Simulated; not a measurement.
Consider NbRh.

Space group P4/mmm; the calculation finds a residual pressure of about 8 GPa at this fixed cell.

```
Nb Rh
1.0
     2.84200    0.00000    0.00000
     0.00000    2.84200    0.00000
     0.00000    0.00000    3.80900
Nb Rh
1 1
Direct
  0.00000 0.00000 0.00000
  0.50000 0.50000 0.50000
```

Computed with DFT PBE, scalar-relativistic, plane waves, PAW.

> Which states lie at the band edges, or at the Fermi level if it is a metal?

The calculation finds no gap at the Fermi level. The states at the Fermi level: Nb 4d (65 %) and Rh 4d (25 %) by Löwdin projection on a minimal orbital set; in space Nb about 60 % and Rh about 40 %.

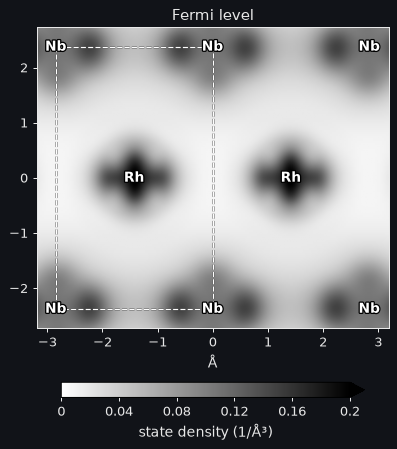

Computed densities of these states (window −0.25 to +0.25 eV about the Fermi level) on the (011) plane of the conventional cell.

In a PAW calculation such maps are meaningful between the atoms, not at the nuclei.

Cost: of two timed runs behind this (inputs of 2 atoms), the shorter needed 8.6 s of wall time and the longer 24 s, on one thread of Arm Neoverse N1. The hosts were shared, so the times are rough. The program was a development build.
